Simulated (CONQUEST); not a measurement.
**Run report: MgS, geometry relaxation (part 2 of 4)**

MgS (8 atoms in the cell); Kohn-Sham DFT of a periodic cell, WC, PseudoDojo NC PBEsol, no spin polarisation (CONQUEST 1.3); 4×3×3 k-mesh, methfessel-paxton of 0.2 eV. The structure derives from a Materials Project entry. It belongs to a series of runs on one base structure; here: atoms moved at random by about 0.05 A.

Geometry of the input (Å; fractional positions):
```
4.0346  0.0000  0.0000
0.0000  6.4323  0.0000
0.0000  0.0000  6.9882
S  0.0066  0.8723  0.3309
S  0.5066  0.8723  0.8309
S  0.4967  0.3715  0.1682
S  0.9967  0.3715  0.6682
Mg 0.0016  0.9975  0.6670
Mg 0.5016  0.9975  0.1670
Mg 0.4931  0.5009  0.8322
Mg 0.9931  0.5009  0.3322
```

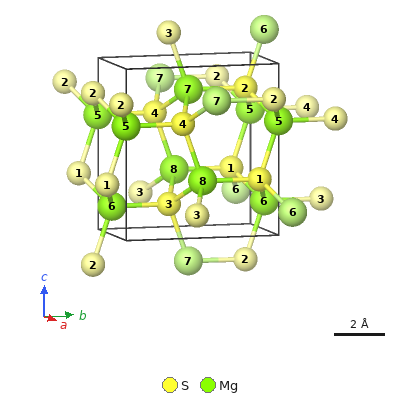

Figure 1. The starting structure (ball-and-stick view of the cell of the calculation, seen slightly off an axis; neighbours outside the cell are drawn fainter; atoms are numbered from 1 in the order of the input).

**The program's output, continued**
```
      force: Forces on atoms (Ha/a0)
      force:  Atom   X              Y              Z
      force:     1   0.0042056375  -0.0007792700   0.0024271769
      force:     2   0.0042056375  -0.0007792700   0.0024271769
      force:     3  -0.0015290909  -0.0018309202   0.0008006339
      force:     4  -0.0015290909  -0.0018309202   0.0008006339
      force:     5  -0.0121358073  -0.0036449555  -0.0031904277
      force:     6  -0.0121358073  -0.0036449555  -0.0031904277
      force:     7  -0.0017344555   0.0046266086  -0.0023670192
      force:     8  -0.0017344555   0.0046266086  -0.0023670192

      force: Maximum force :        0.01213581(Ha/a0) on atom         5 in x direction
      force: Force Residual:        0.00760388 Ha/a0
      force: Total stress:         -0.72541850     0.20407918    -0.54365563 GPa
      force: Average pressure:      0.35499832 GPa

      get_E_and_F: Change in energy during last step of electronic optimisation:  0.56908E-06

      safemin_full: exit after    3 iterations with enthalpy     -281.5663640113 Ha

      Simulation cell dimensions:     7.6927 a0 x    12.2482 a0 x    13.2041 a0

      Atomic coordinates (a0)
         Atom         X         Y         Z  Species
            1    0.0505   10.7214    4.4363        1
            2    3.8968   10.7214   11.0384        1
            3    3.7819    4.6035    2.1280        1
            4    7.6282    4.6035    8.7300        1
            5    0.1314   12.1813    8.9075        2
            6    3.9778   12.1813    2.3054        2
            7    3.7386    6.0142   10.9096        2
            8    7.5850    6.0142    4.3075        2

    GeomOpt - Iter:    4 MaxF:   0.01213581 Ha/a0 H:    -281.56636401 Ha MaxS:   0.72541850 GPa/
    Force Residual:              0.00760388 Ha/a0
    Maximum force:               0.01213581 Ha/a0
    Force tolerance:             0.00100000 Ha/a0
    Maximum stress:              0.72541850 GPa
    Stress tolerance:            0.20000000 GPa
    Change in stress:            0.54560845 GPa
    Enthalpy change:            -0.00095129 Ha
    Enthalpy tolerance:          0.00001000 Ha

      safemin_full: seeking bracketing triplet of points

          [... energies of 5 SCF cycles ...]
      PulayMixSC: Reached SCF tolerance of  0.37592E-07 after      5 iterations
      | Number of electrons      =        64.000048
      | GS Energy with kT -> 0   =      -281.566551131826543 Ha
      | Free Energy as E-TS      =      -281.566416471918217 Ha
      |* Harris-Foulkes energy   =      -281.566820451643252 Ha
      |* DFT total energy        =      -281.566820451626995 Ha
      get_E_and_F: Change in energy during last step of electronic optimisation: -0.12699E-06
          [... energies of 5 SCF cycles ...]
      PulayMixSC: Reached SCF tolerance of  0.36746E-07 after      5 iterations
      | Number of electrons      =        64.000041
      | GS Energy with kT -> 0   =      -281.566454638417554 Ha
      | Free Energy as E-TS      =      -281.566301482732399 Ha
      |* Harris-Foulkes energy   =      -281.566760949787806 Ha
      |* DFT total energy        =      -281.566760949771208 Ha
      get_E_and_F: Change in energy during last step of electronic optimisation: -0.17897E-06

      safemin_full: Interpolating minimum

          [... energies of 5 SCF cycles ...]
      PulayMixSC: Reached SCF tolerance of  0.22500E-07 after      5 iterations
      | Number of electrons      =        64.000043
      | GS Energy with kT -> 0   =      -281.566574171971240 Ha
      | Free Energy as E-TS      =      -281.566432690709519 Ha
      |* Harris-Foulkes energy   =      -281.566857134494569 Ha
      |* DFT total energy        =      -281.566857134487918 Ha

      force: Forces on atoms (Ha/a0)
      force:  Atom   X              Y              Z
      force:     1   0.0020065375   0.0004663169   0.0005118388
      force:     2   0.0020065375   0.0004663169   0.0005118388
      force:     3  -0.0001918061   0.0000412940   0.0015637633
      force:     4  -0.0001918061   0.0000412940   0.0015637633
      force:     5  -0.0008914317  -0.0043230267  -0.0007111712
      force:     6  -0.0008914317  -0.0043230267  -0.0007111710
      force:     7  -0.0080426253   0.0008882303  -0.0026254488
      force:     8  -0.0080426253   0.0008882303  -0.0026254488

      force: Maximum force :        0.00804263(Ha/a0) on atom         7 in x direction
      force: Force Residual:        0.00498358 Ha/a0
      force: Total stress:          0.00935016    -0.03481273    -0.37651788 GPa
      force: Average pressure:      0.13399348 GPa

      get_E_and_F: Change in energy during last step of electronic optimisation:  0.84437E-07

      safemin_full: exit after    3 iterations with enthalpy     -281.5668571345 Ha

      Simulation cell dimensions:     7.7105 a0 x    12.2452 a0 x    13.2175 a0

      Atomic coordinates (a0)
         Atom         X         Y         Z  Species
            1    0.0607   10.7100    4.4614        1
            2    3.9160   10.7100   11.0701        1
            3    3.7818    4.5891    2.1208        1
            4    7.6370    4.5891    8.7295        1
            5    0.1131   12.1804    8.9135        2
            6    3.9683   12.1804    2.3048        2
            7    3.7586    6.0292   10.9184        2
            8    7.6138    6.0292    4.3097        2

    GeomOpt - Iter:    5 MaxF:   0.00804263 Ha/a0 H:    -281.56685713 Ha MaxS:   0.37651788 GPa/
    Force Residual:              0.00498358 Ha/a0
    Maximum force:               0.00804263 Ha/a0
    Force tolerance:             0.00100000 Ha/a0
    Maximum stress:              0.37651788 GPa
    Stress tolerance:            0.20000000 GPa
    Change in stress:            0.31645204 GPa
    Enthalpy change:            -0.00049312 Ha
    Enthalpy tolerance:          0.00001000 Ha

      safemin_full: seeking bracketing triplet of points

          [... energies of 5 SCF cycles ...]
      PulayMixSC: Reached SCF tolerance of  0.22224E-07 after      5 iterations
      | Number of electrons      =        64.000042
      | GS Energy with kT -> 0   =      -281.566755023132657 Ha
      | Free Energy as E-TS      =      -281.566612548439423 Ha
      |* Harris-Foulkes energy   =      -281.567039972519183 Ha
      |* DFT total energy        =      -281.567039972513157 Ha
      get_E_and_F: Change in energy during last step of electronic optimisation:  0.50377E-07
          [... energies of 5 SCF cycles ...]
      PulayMixSC: Reached SCF tolerance of  0.22075E-07 after      5 iterations
      | Number of electrons      =        64.000039
      | GS Energy with kT -> 0   =      -281.566703628151174 Ha
      | Free Energy as E-TS      =      -281.566559964671512 Ha
      |* Harris-Foulkes energy   =      -281.566990955110555 Ha
      |* DFT total energy        =      -281.566990955104984 Ha
      get_E_and_F: Change in energy during last step of electronic optimisation: -0.55092E-07

      safemin_full: Interpolating minimum

          [... energies of 5 SCF cycles ...]
      PulayMixSC: Reached SCF tolerance of  0.15139E-07 after      5 iterations
      | Number of electrons      =        64.000042
      | GS Energy with kT -> 0   =      -281.566764117526077 Ha
      | Free Energy as E-TS      =      -281.566621343980103 Ha
      |* Harris-Foulkes energy   =      -281.567049664617969 Ha
      |* DFT total energy        =      -281.567049664615865 Ha

      force: Forces on atoms (Ha/a0)
      force:  Atom   X              Y              Z
      force:     1   0.0009663141   0.0004095651  -0.0004723303
      force:     2   0.0009663141   0.0004095650  -0.0004723303
      force:     3  -0.0003195220   0.0005554362   0.0007251442
      force:     4  -0.0003195220   0.0005554362   0.0007251442
      force:     5   0.0042969637  -0.0024715163   0.0011653267
      force:     6   0.0042969637  -0.0024715163   0.0011653267
      force:     7  -0.0053368371  -0.0015639775   0.0010218429
      force:     8  -0.0053368371  -0.0015639775   0.0010218429

      force: Maximum force :        0.00533684(Ha/a0) on atom         7 in x direction
      force: Force Residual:        0.00387825 Ha/a0
      force: Total stress:          0.16688424    -0.06242051    -0.25552480 GPa
      force: Average pressure:      0.05035369 GPa

      get_E_and_F: Change in energy during last step of electronic optimisation:  0.32675E-06

      safemin_full: exit after    3 iterations with enthalpy     -281.5670496646 Ha

      Simulation cell dimensions:     7.7180 a0 x    12.2444 a0 x    13.2280 a0

      Atomic coordinates (a0)
         Atom         X         Y         Z  Species
            1    0.0678   10.7072    4.4757        1
            2    3.9268   10.7072   11.0897        1
            3    3.7814    4.5833    2.1248        1
            4    7.6404    4.5833    8.7388        1
            5    0.1041   12.1655    8.9165        2
            6    3.9631   12.1655    2.3025        2
            7    3.7560    6.0388   10.9156        2
            8    7.6150    6.0388    4.3016        2

    GeomOpt - Iter:    6 MaxF:   0.00533684 Ha/a0 H:    -281.56704966 Ha MaxS:   0.25552480 GPa/
    Force Residual:              0.00387825 Ha/a0
    Maximum force:               0.00533684 Ha/a0
    Force tolerance:             0.00100000 Ha/a0
    Maximum stress:              0.25552480 GPa
    Stress tolerance:            0.20000000 GPa
    Change in stress:            0.03815540 GPa
    Enthalpy change:            -0.00019253 Ha
    Enthalpy tolerance:          0.00001000 Ha

      safemin_full: seeking bracketing triplet of points

          [... energies of 5 SCF cycles ...]
      PulayMixSC: Reached SCF tolerance of  0.13360E-07 after      5 iterations
      | Number of electrons      =        64.000039
      | GS Energy with kT -> 0   =      -281.566862711002557 Ha
      | Free Energy as E-TS      =      -281.566727582165129 Ha
      |* Harris-Foulkes energy   =      -281.567132968677470 Ha
      |* DFT total energy        =      -281.567132968675935 Ha
      get_E_and_F: Change in energy during last step of electronic optimisation:  0.22623E-06
          [... energies of 5 SCF cycles ...]
      PulayMixSC: Reached SCF tolerance of  0.12961E-07 after      5 iterations
      | Number of electrons      =        64.000036
      | GS Energy with kT -> 0   =      -281.566839534523638 Ha
      | Free Energy as E-TS      =      -281.566711189800685 Ha
      |* Harris-Foulkes energy   =      -281.567096223969600 Ha
      |* DFT total energy        =      -281.567096223967383 Ha
      get_E_and_F: Change in energy during last step of electronic optimisation: -0.23866E-06

      safemin_full: Interpolating minimum

          [... energies of 4 SCF cycles ...]
      PulayMixSC: Reached SCF tolerance of  0.96023E-07 after      4 iterations
      | Number of electrons      =        64.000038
      | GS Energy with kT -> 0   =      -281.566867994754659 Ha
      | Free Energy as E-TS      =      -281.566734286815745 Ha
      |* Harris-Foulkes energy   =      -281.567135410632432 Ha
      |* DFT total energy        =      -281.567135410506125 Ha

      force: Forces on atoms (Ha/a0)
      force:  Atom   X              Y              Z
      force:     1   0.0006899699  -0.0000586858  -0.0005280423
      force:     2   0.0006899699  -0.0000586858  -0.0005280423
      force:     3  -0.0006955320   0.0003647616   0.0003258346
      force:     4  -0.0006955320   0.0003647616   0.0003258346
      force:     5   0.0039370928  -0.0001352897   0.0005880691
      force:     6   0.0039370928  -0.0001352897   0.0005880690
      force:     7  -0.0004653279  -0.0020966305   0.0019076326
      force:     8  -0.0004653279  -0.0020966305   0.0019076326

      force: Maximum force :        0.00393709(Ha/a0) on atom         5 in x direction
      force: Force Residual:        0.00252970 Ha/a0
      force: Total stress:          0.14041104     0.03844301    -0.19571783 GPa
      force: Average pressure:      0.00562126 GPa

      get_E_and_F: Change in energy during last step of electronic optimisation: -0.20201E-06

      safemin_full: exit after    3 iterations with enthalpy     -281.5671354106 Ha

      Simulation cell dimensions:     7.7205 a0 x    12.2446 a0 x    13.2360 a0

      Atomic coordinates (a0)
         Atom         X         Y         Z  Species
            1    0.0725   10.7076    4.4819        1
            2    3.9327   10.7076   11.0999        1
            3    3.7803    4.5824    2.1298        1
            4    7.6406    4.5824    8.7479        1
            5    0.1050   12.1513    8.9241        2
            6    3.9653   12.1513    2.3061        2
            7    3.7476    6.0389   10.9203        2
            8    7.6079    6.0389    4.3023        2

    GeomOpt - Iter:    7 MaxF:   0.00393709 Ha/a0 H:    -281.56713541 Ha MaxS:   0.19571783 GPa/
    Force Residual:              0.00252970 Ha/a0
    Maximum force:               0.00393709 Ha/a0
    Force tolerance:             0.00100000 Ha/a0
    Maximum stress:              0.19571783 GPa
    Stress tolerance:            0.20000000 GPa
    Change in stress:            0.03885086 GPa
    Enthalpy change:            -0.00008575 Ha
    Enthalpy tolerance:          0.00001000 Ha

      safemin_full: seeking bracketing triplet of points

          [... energies of 4 SCF cycles ...]
      PulayMixSC: Reached SCF tolerance of  0.35008E-07 after      4 iterations
      | Number of electrons      =        64.000038
      | GS Energy with kT -> 0   =      -281.566917505238905 Ha
      | Free Energy as E-TS      =      -281.566790506177881 Ha
      |* Harris-Foulkes energy   =      -281.567171503361010 Ha
      |* DFT total energy        =      -281.567171503348504 Ha
      get_E_and_F: Change in energy during last step of electronic optimisation: -0.14317E-06
          [... energies of 4 SCF cycles ...]
      PulayMixSC: Reached SCF tolerance of  0.37698E-07 after      4 iterations
      | Number of electrons      =        64.000037
      | GS Energy with kT -> 0   =      -281.566904621426488 Ha
      | Free Energy as E-TS      =      -281.566784251318836 Ha
      |* Harris-Foulkes energy   =      -281.567145361641678 Ha
      |* DFT total energy        =      -281.567145361626785 Ha
      get_E_and_F: Change in energy during last step of electronic optimisation: -0.12952E-06

      safemin_full: Interpolating minimum

          [... energies of 4 SCF cycles ...]
      PulayMixSC: Reached SCF tolerance of  0.34061E-07 after      4 iterations
      | Number of electrons      =        64.000039
      | GS Energy with kT -> 0   =      -281.566918688440410 Ha
      | Free Energy as E-TS      =      -281.566792241413452 Ha
      |* Harris-Foulkes energy   =      -281.567171582494268 Ha
      |* DFT total energy        =      -281.567171582482956 Ha

      force: Forces on atoms (Ha/a0)
      force:  Atom   X              Y              Z
      force:     1   0.0007505650  -0.0003510220  -0.0002946748
      force:     2   0.0007505650  -0.0003510220  -0.0002946748
      force:     3  -0.0008350724   0.0000142774   0.0003917250
      force:     4  -0.0008350724   0.0000142774   0.0003917250
      force:     5   0.0018153069   0.0007747424  -0.0002736959
      force:     6   0.0018153069   0.0007747424  -0.0002736959
      force:     7   0.0018828205  -0.0015060139   0.0006527040
      force:     8   0.0018828205  -0.0015060139   0.0006527040

      force: Maximum force :        0.00188282(Ha/a0) on atom         8 in x direction
      force: Force Residual:        0.00172003 Ha/a0
      force: Total stress:          0.10095326     0.12373205    -0.18851729 GPa
      force: Average pressure:     -0.01205600 GPa

      get_E_and_F: Change in energy during last step of electronic optimisation: -0.22694E-07

      safemin_full: exit after    3 iterations with enthalpy     -281.5671715825 Ha

      Simulation cell dimensions:     7.7208 a0 x    12.2444 a0 x    13.2412 a0

      Atomic coordinates (a0)
         Atom         X         Y         Z  Species
            1    0.0751   10.7074    4.4836        1
            2    3.9355   10.7074   11.1042        1
            3    3.7788    4.5829    2.1332        1
            4    7.6392    4.5829    8.7538        1
            5    0.1093   12.1448    8.9303        2
            6    3.9697   12.1448    2.3097        2
            7    3.7433    6.0335   10.9294        2
            8    7.6037    6.0335    4.3088        2

    GeomOpt - Iter:    8 MaxF:   0.00188282 Ha/a0 H:    -281.56717158 Ha MaxS:   0.18851729 GPa/
    Force Residual:              0.00172003 Ha/a0
    Maximum force:               0.00188282 Ha/a0
    Force tolerance:             0.00100000 Ha/a0
    Maximum stress:              0.18851729 GPa
    Stress tolerance:            0.20000000 GPa
    Change in stress:           -0.00187038 GPa
    Enthalpy change:            -0.00003617 Ha
    Enthalpy tolerance:          0.00001000 Ha

      safemin_full: seeking bracketing triplet of points

          [... energies of 4 SCF cycles ...]
      PulayMixSC: Reached SCF tolerance of  0.36154E-07 after      4 iterations
      | Number of electrons      =        64.000037
      | GS Energy with kT -> 0   =      -281.566940801161536 Ha
      | Free Energy as E-TS      =      -281.566817416280685 Ha
      |* Harris-Foulkes energy   =      -281.567187570923295 Ha
      |* DFT total energy        =      -281.567187570908061 Ha
      get_E_and_F: Change in energy during last step of electronic optimisation:  0.13557E-06
          [... energies of 4 SCF cycles ...]
      PulayMixSC: Reached SCF tolerance of  0.35986E-07 after      4 iterations
      | Number of electrons      =        64.000038
      | GS Energy with kT -> 0   =      -281.566944613596888 Ha
      | Free Energy as E-TS      =      -281.566824246273768 Ha
      |* Harris-Foulkes energy   =      -281.567185348243243 Ha
      |* DFT total energy        =      -281.567185348227270 Ha
      get_E_and_F: Change in energy during last step of electronic optimisation:  0.26733E-06

      safemin_full: Interpolating minimum

          [... energies of 4 SCF cycles ...]
      PulayMixSC: Reached SCF tolerance of  0.21755E-07 after      4 iterations
      | Number of electrons      =        64.000037
      | GS Energy with kT -> 0   =      -281.566945057684791 Ha
      | Free Energy as E-TS      =      -281.566822842141050 Ha
      |* Harris-Foulkes energy   =      -281.567189488772215 Ha
      |* DFT total energy        =      -281.567189488766530 Ha

      force: Forces on atoms (Ha/a0)
      force:  Atom   X              Y              Z
      force:     1   0.0008441090  -0.0004146346  -0.0001244873
      force:     2   0.0008441090  -0.0004146346  -0.0001244873
      force:     3  -0.0007266529  -0.0002348698   0.0004321878
      force:     4  -0.0007266529  -0.0002348698   0.0004321878
      force:     5  -0.0001196991   0.0006406339  -0.0004868760
      force:     6  -0.0001196991   0.0006406339  -0.0004868760
      force:     7   0.0018821063  -0.0005532899  -0.0004168926
      force:     8   0.0018821063  -0.0005532899  -0.0004168926

      force: Maximum force :        0.00188211(Ha/a0) on atom         7 in x direction
      force: Force Residual:        0.00126035 Ha/a0
      force: Total stress:          0.08192032     0.15360675    -0.16965108 GPa
      force: Average pressure:     -0.02195867 GPa

      get_E_and_F: Change in energy during last step of electronic optimisation: -0.32089E-06

      safemin_full: exit after    3 iterations with enthalpy     -281.5671894888 Ha

      Simulation cell dimensions:     7.7204 a0 x    12.2432 a0 x    13.2454 a0
```

Time and hardware: the WC cell relaxation behind this took 4.1 min (wall time) on one thread of Intel Xeon 6975P-C (Granite Rapids). Launch command: `OMP_NUM_THREADS=1 Conquest`. The host was shared with other jobs.
